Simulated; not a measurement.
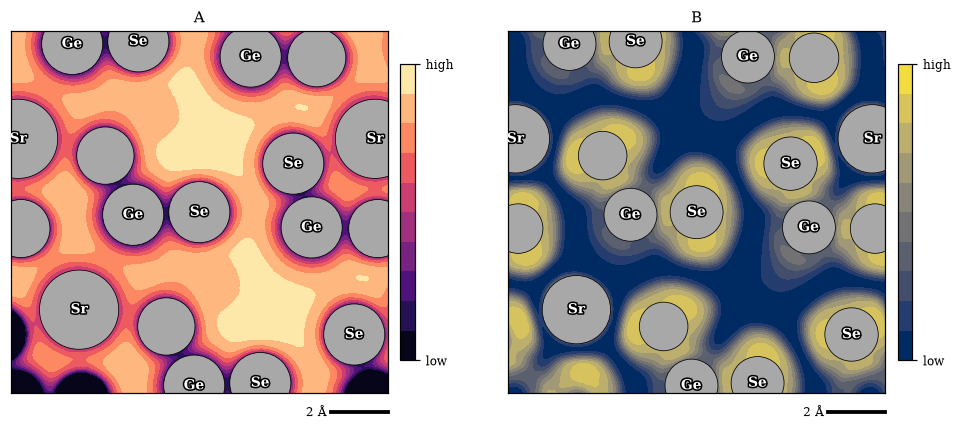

Sr2GeSe4: 2 fields on the (111) plane of the conventional cell, with unlabelled colour scales. Grey discs cover the atomic cores.

Space group Ama2.

Level of theory: DFT, PAW plane waves, r2SCAN.

```
CELL_PARAMETERS angstrom
10.23654 0.00000 0.00000
0.00000 10.49435 0.00000
0.00000 0.00000 7.37680
ATOMIC_POSITIONS crystal
Se 0.56190 0.21820 0.35790
Se 0.56190 0.71820 0.85790
Se 0.43810 0.78180 0.35790
Se 0.43810 0.28180 0.85790
Se 0.93810 0.21820 0.35790
Se 0.93810 0.71820 0.85790
Se 0.06190 0.78180 0.35790
Se 0.06190 0.28180 0.85790
Sr 0.25000 0.68960 0.05210
Sr 0.25000 0.18960 0.55210
Sr 0.75000 0.31040 0.05210
Sr 0.75000 0.81040 0.55210
Se 0.25000 0.42970 0.26600
Se 0.25000 0.92970 0.76600
Se 0.75000 0.57030 0.26600
Se 0.75000 0.07030 0.76600
Ge 0.25000 0.27450 0.03770
Ge 0.25000 0.77450 0.53770
Ge 0.75000 0.72550 0.03770
Ge 0.75000 0.22550 0.53770
Se 0.25000 0.07620 0.18830
Se 0.25000 0.57620 0.68830
Se 0.75000 0.92380 0.18830
Se 0.75000 0.42380 0.68830
Sr 0.00000 0.00000 0.00000
Sr 0.00000 0.50000 0.50000
Sr 0.50000 0.00000 0.00000
Sr 0.50000 0.50000 0.50000
```

Match the panels to the quantities (electron localisation function and electrostatic potential energy of an electron).

Panel A: electrostatic potential energy of an electron (low next to the atoms, rising into the space between them). Panel B: electron localisation function. From the grid: Ge–Se (2.34 Å): the ELF is about 0.75 at the midpoint. Sr–Se (3.02 Å): the ELF is about 0.25 at the midpoint and 0.10 at its lowest between the atoms (a largely ionic contact).

The run behind this (14 atoms in its input) took 5.6 min of wall time on one thread (processor not recorded). The program was a development build.
